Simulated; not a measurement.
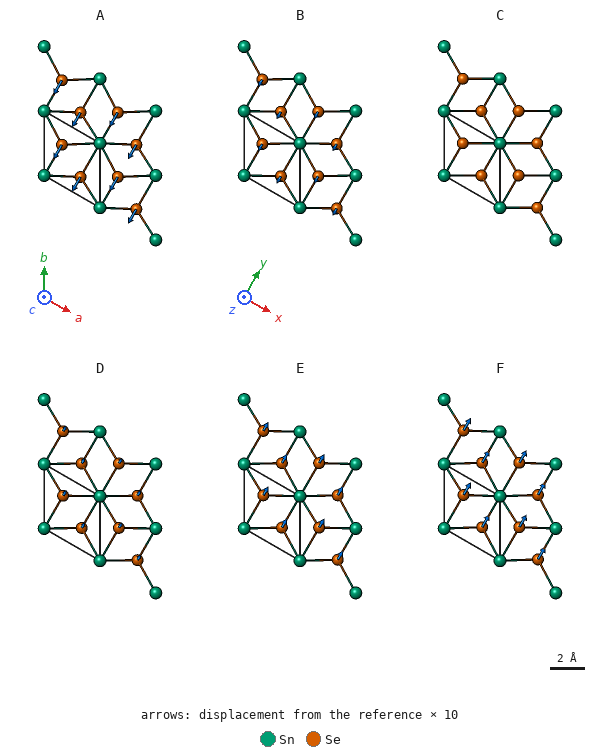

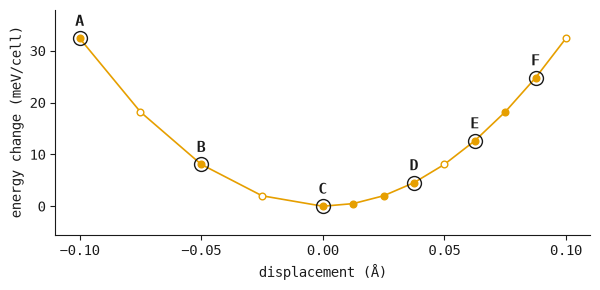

Energy scan for crystalline SnSe2 (P-3m1), in which the whole Se sublattice is shifted rigidly, along Cartesian [0 1 0], all else fixed. The lettered frames are marked on the plot. Hollow markers are points alike by symmetry, not computed again. The picture is a ball-and-stick view of the cell of the calculation, repeated 2 × 2 × 1 with one cell outlined, seen along the c axis. Blue arrows: displacements from the reference.

Level of theory: DFT r2SCAN, scalar-relativistic, plane waves, PAW. (plane-wave cutoff 500 eV; k-point mesh 12 × 12 × 6; occupations gaussian; smearing width 0.05 eV; no spin polarisation). Energies (free energies at the smearing named) are counted from the cell as listed in its source, which wasn't relaxed.

Describe the profile.

Answer. Of the computed points the lowest is at the displacement 0.00 Å, 0.0 meV/cell. At the ends of the scan the energy is 32.4 meV/cell (−0.10 Å) and 32.4 meV/cell (0.10 Å). The curvature at zero is about 6.5 eV/Å² per cell. The well is symmetric. At the highest point the shortest interatomic distance is 2.60 Å, against 2.68 Å in the reference. The distortion takes the space group from P-3m1 to Cm.

Limits of the set-up: layers or molecules are held without a dispersion correction, so any spacing between them is unreliable.

Timing: 9 of the runs behind this (r2SCAN single point; inputs of 3 atoms) took 14 to 93 s of wall time each (median 75 s), on one thread of Intel Xeon 6975P-C (Granite Rapids) or Intel Xeon at 2.7 GHz. Launch command: `dft run input.yaml --threads 1 --pin off --max-ram 2560MiB --backend cpu --events-out ev --progress --plain --runs-dir out`. The hosts were shared, and the program was a development build.
